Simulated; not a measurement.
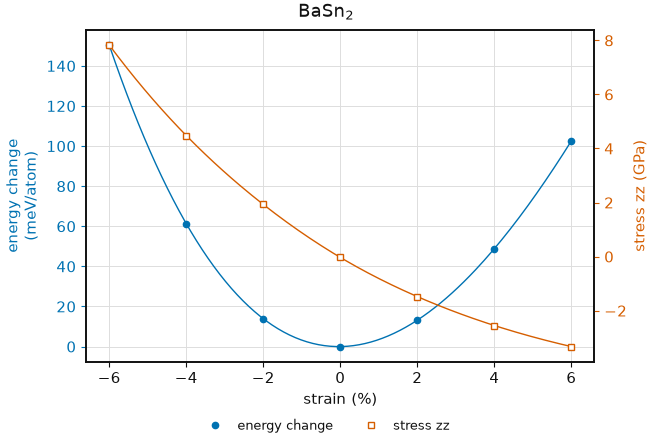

The figure shows the energy change and stress zz against strain for BaSn₂, space group P-3m1 (No. 164).

Cell as given: a = 4.761 Å, b = 4.761 Å, c = 5.571 Å, α = 90.00°, β = 90.00°, γ = 120.00°; 3 atoms.

Computed with an electronic-structure code: energy, stress and cell of a relaxed crystal along a series of strains, atoms and what the cell freedom names relaxed within the symmetry; stress is positive in compression; plane waves with PAW datasets, Γ-centred k mesh; energies extrapolated to zero smearing. Level: PBE, no spin polarisation.

wave cutoff 420 eV; k mesh 9×9×6; occupations Gaussian; smearing width 0.01 eV; strain kind isotropic; cell freedom cell held, all vectors scaled.

Give the values behind the plot as a table.

```csv
strain (%),energy change (meV/atom),stress zz (GPa)
-6,150,7.83
-4,61,4.48
-2,14,1.93
0,0,-0.03
2,13,-1.48
4,49,-2.55
6,103,-3.33
```

Limits of the calculation: a crossing between the sampled k points may be missed; narrow smearing for a metal; odd k mesh can miss points on the zone edge.

Wall time of the runs with 3 atoms in the input: PBE single point, 8.2 s; PBE relaxation (6 runs), 13 to 18 s each. They ran on one thread (processor not recorded). The times give a sense of scale, and aren't a controlled comparison. The program was a development build.
